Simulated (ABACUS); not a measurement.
**Electronic-structure run, with input and output: BP (part 2 of 2)**

BP (F-43m, 2 atoms in the cell); Kohn-Sham DFT of a periodic cell, SCAN, SG15 ONCV 1.2 PBE, no spin polarisation (ABACUS 3.10.1); cutoff 1197.3 eV, 6×6×6 k-mesh, fermi-dirac of 0.05 eV. The structure derives from an entry of the Crystallography Open Database.

Geometry of the input (Å; fractional positions):
```
0.0000  2.2690  2.2690
2.2690  0.0000  2.2690
2.2690  2.2690  0.0000
P  0.7500  0.7500  0.7500
B  0.0000  0.0000  0.0000
```

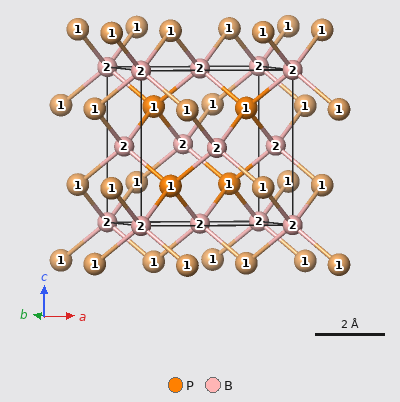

**Figure 1.** The structure as given in the input (ball-and-stick view of the cell 4 times as large as that of the calculation, set on its symmetry axes, seen at an oblique angle; neighbours outside the cell are drawn fainter; atoms are numbered from 1 in the order of the input).

Output, continued:
```
----------------------------------------------------------

 PW ALGORITHM --------------- ION=   1  ELEC=   2--------------------------------

 Density error is 0.0134809140255
                          Error Threshold = 0.00147988901116
----------------------------------------------------------
     Energy           Rydberg                 eV
----------------------------------------------------------
 E_KohnSham     -18.9235693883       -257.4683701793
 E_Harris       -18.8466808025       -256.4222473013
 E_Fermi        0.7160850428         9.7428368342
----------------------------------------------------------

 PW ALGORITHM --------------- ION=   1  ELEC=   3--------------------------------

 Density error is 0.00106058269426
                          Error Threshold = 0.000168511425318
----------------------------------------------------------
     Energy           Rydberg                 eV
----------------------------------------------------------
 E_KohnSham     -18.9254004482       -257.4932830271
 E_Harris       -18.8993865494       -257.1393457771
 E_Fermi        0.7266976115         9.8872282398
----------------------------------------------------------

 PW ALGORITHM --------------- ION=   1  ELEC=   4--------------------------------

 Density error is 2.13531643893e-05
                          Error Threshold = 1.32572836783e-05
----------------------------------------------------------
     Energy           Rydberg                 eV
----------------------------------------------------------
 E_KohnSham     -18.9255601047       -257.4954552651
 E_Harris       -18.9305588346       -257.5634664743
 E_Fermi        0.7323325427         9.9638954121
----------------------------------------------------------

 PW ALGORITHM --------------- ION=   1  ELEC=   5--------------------------------

 Density error is 1.42827229699e-05
                          Error Threshold = 2.66914554866e-07
----------------------------------------------------------
     Energy           Rydberg                 eV
----------------------------------------------------------
 E_KohnSham     -18.9255673440       -257.4955537613
 E_Harris       -18.9226067538       -257.4552728643
 E_Fermi        0.7313879034         9.9510429342
----------------------------------------------------------

 PW ALGORITHM --------------- ION=   1  ELEC=   6--------------------------------

 Density error is 3.53784101454e-08
                          Error Threshold = 1.78534037124e-07
----------------------------------------------------------
     Energy           Rydberg                 eV
----------------------------------------------------------
 E_KohnSham     -18.9255713854       -257.4956087476
 E_Harris       -18.9255278923       -257.4950169933
 E_Fermi        0.7318102319         9.9567890084
----------------------------------------------------------

 PW ALGORITHM --------------- ION=   1  ELEC=   7--------------------------------

 Density error is 8.33313075314e-09
                          Error Threshold = 4.42230126817e-10
----------------------------------------------------------
     Energy           Rydberg                 eV
----------------------------------------------------------
 E_KohnSham     -18.9255713993       -257.4956089369
 E_KS(sigma->0) -18.9255713992       -257.4956089351
 E_Harris       -18.9256651625       -257.4968846501
 E_band         1.3861466917         18.8594932704
 E_one_elec     6.4319794643         87.5115701337
 E_Hartree      1.2818690028         17.4407225273
 E_xc           -5.6561803251        -76.9562813363
 E_Ewald        -20.9832395411       -285.4916202580
 E_entropy(-TS) -0.0000000003        -0.0000000036
 E_descf        0.0000000000         0.0000000000
 E_exx          0.0000000000         0.0000000000
 E_Fermi        0.7318177599         9.9568914321
----------------------------------------------------------

 charge density convergence is achieved
 final etot is -257.49560894 eV
 EFERMI = 9.9568914321 eV
The vacuum level is 10.055977423 eV

 STATE ENERGY(eV) AND OCCUPATIONS    NSPIN == 1
 1/16 kpoint (Cartesian) = 0.0000 0.0000 0.0000 (532 pws)
       1       -7.05051     0.00925926
       2        9.13543     0.00925926
       3        9.13543     0.00925926
       4        9.13543     0.00925926
       5        12.9643    6.98868e-29
       6        12.9643    6.98868e-29
       7        12.9643    6.98868e-29
       8        17.0685    1.57103e-64
       9        21.3479        0.00000
      10        21.9489        0.00000
      11        21.9489        0.00000
      12        25.8593        0.00000
      13        25.8593        0.00000
      14        25.8593        0.00000

 2/16 kpoint (Cartesian) = 0.11785 0.11785 0.11785 (540 pws)
       1       -6.53102      0.0740741
       2        6.19708      0.0740741
       3        8.45481      0.0740741
       4        8.45481      0.0740741
       5        13.5821    2.40557e-33
       6        13.9082    3.54034e-36
       7        13.9082    3.54034e-36
       8        18.4482    1.30233e-75
       9        20.7449        0.00000
      10        20.7449        0.00000
      11        22.6729        0.00000
      12        25.2285        0.00000
      13        28.8194        0.00000
      14        28.8194        0.00000

 3/16 kpoint (Cartesian) = 0.23570 0.23570 0.23570 (542 pws)
       1       -5.05479      0.0740741
       2        2.12478      0.0740741
       3        7.61279      0.0740741
       4        7.61279      0.0740741
       5        13.4340    4.65289e-32
       6        14.4950    2.83151e-41
       7        14.4950    2.83151e-41
       8        20.0507        0.00000
       9        21.7661        0.00000
      10        21.7661        0.00000
      11        23.3450        0.00000
      12        27.9556        0.00000
      13        31.1066        0.00000
      14        31.1066        0.00000

 4/16 kpoint (Cartesian) = 0.35355 0.35355 0.35355 (542 pws)
       1       -3.60036      0.0370370
       2      -0.267449      0.0370370
       3        7.30609      0.0370370
       4        7.30609      0.0370370
       5        13.3054    3.04739e-31
       6        14.3422    3.00725e-40
       7        14.3422    3.00725e-40
       8        20.0572        0.00000
       9        24.6837        0.00000
      10        24.6837        0.00000
      11        24.8844        0.00000
      12        27.5956        0.00000
      13        27.5956        0.00000
      14        27.9280        0.00000

 5/16 kpoint (Cartesian) = 0.0000 0.0000 0.23570 (551 pws)
       1       -6.35646      0.0555556
       2        7.09211      0.0555556
       3        7.35882      0.0555556
       4        7.35882      0.0555556
       5        11.9655    1.98515e-19
       6        15.5287    2.22931e-50
       7        15.5287    2.22931e-50
       8        16.6029    1.04261e-59
       9        20.4496        0.00000
      10        22.7022        0.00000
      11        23.4615        0.00000
      12        27.2154        0.00000
      13        27.2154        0.00000
      14        28.3379        0.00000

 6/16 kpoint (Cartesian) = 0.11785 0.11785 0.35355 (547 pws)
       1       -5.18445       0.222222
       2        3.58410       0.222222
       3        6.51643       0.222222
       4        6.52193       0.222222
       5        12.4812    2.63714e-23
       6        15.9012    5.19266e-53
       7        16.2992    1.81373e-56
       8        16.6771    9.46574e-60
       9        22.5486        0.00000
      10        23.5062        0.00000
      11        24.8384        0.00000
      12        27.7500        0.00000
      13        29.9263        0.00000
      14        32.5684        0.00000

[... levels at 10 further k points ...]

------------------------------------------------------------------------------------------
 TOTAL-FORCE (eV/Angstrom)
------------------------------------------------------------------------------------------
                        P1         0.0000000000         0.0000000000         0.0000000000
                        B1         0.0000000000         0.0000000000         0.0000000000
------------------------------------------------------------------------------------------

----------------------------------------------------------------
 TOTAL-STRESS (KBAR)
----------------------------------------------------------------
        -8.6091516827        -0.0000000000         0.0000000000
        -0.0000000000        -8.6091516827         0.0000000000
        -0.0000000000         0.0000000000        -8.6091516827
----------------------------------------------------------------
 TOTAL-PRESSURE: -8.609152 KBAR

 --------------------------------------------
 !FINAL_ETOT_IS -257.4956089368985204 eV
 --------------------------------------------
```

Standard output:
```
ABACUS v3.10.1

               Atomic-orbital Based Ab-initio Computation at UStc

 dft_functional readin is: scan
 dft_functional in pseudopot file is: PBE
 Please make sure this is what you need
 dft_functional readin is: scan
 dft_functional in pseudopot file is: PBE
 Please make sure this is what you need
 UNIFORM GRID DIM        : 40 * 40 * 40
 UNIFORM GRID DIM(BIG)   : 40 * 40 * 40
 ---------------------------------------------------------
 Self-consistent calculations for electrons
 ---------------------------------------------------------
 SPIN    KPOINTS         PROCESSORS  THREADS
 1       16              4           4
 ---------------------------------------------------------
 Use plane wave basis
 ---------------------------------------------------------
 ELEMENT NATOM       XC
 P       1
 B       1
 ---------------------------------------------------------
 Initial plane wave basis and FFT box
 ---------------------------------------------------------
 -------------------------------------------
 SELF-CONSISTENT :
 -------------------------------------------
 START CHARGE      : atomic
 ITER       ETOT/eV          EDIFF/eV         DRHO         DKIN
 DA1     -2.57166775e+02   0.00000000e+00   1.1839e-01   1.5294e-01
 DA2     -2.57468370e+02  -3.01595135e-01   1.3481e-02   4.6378e-02
 DA3     -2.57493283e+02  -2.49128478e-02   1.0606e-03   3.2359e-03
 DA4     -2.57495455e+02  -2.17223799e-03   2.1353e-05   3.0420e-03
 DA5     -2.57495554e+02  -9.84962843e-05   1.4283e-05   8.9975e-04
 DA6     -2.57495609e+02  -5.49862913e-05   3.5378e-08   9.9809e-05
 DA7     -2.57495609e+02  -1.89257825e-07   8.3331e-09   1.0259e-04
----------------------------------------------------------------
 TOTAL-STRESS (KBAR)
----------------------------------------------------------------
        -8.6091516827        -0.0000000000         0.0000000000
        -0.0000000000        -8.6091516827         0.0000000000
        -0.0000000000         0.0000000000        -8.6091516827
----------------------------------------------------------------
 TOTAL-PRESSURE: -8.609152 KBAR
```

Summary:

```json
{"quantity": "outcome", "value": "converged"}
{"quantity": "space group (tolerance 0.01 Å)", "value": "F-43m (216)"}
{"quantity": "electrons treated", "value": "8"}
{"quantity": "free energy", "value": "−257.4956 eV"}
{"quantity": "Fermi energy of the self-consistent step", "value": "9.957 eV"}
{"quantity": "gap on the k-point mesh", "value": "1.68 eV"}
{"quantity": "pressure", "value": "−0.86 GPa"}
{"quantity": "largest force (length of the vector)", "value": "under 0.001 eV/Å"}
{"quantity": "hardware", "value": "4 threads of Intel Xeon @ 2.50GHz (Skylake/Cascade Lake), 16 GiB of memory available, shared host"}
```
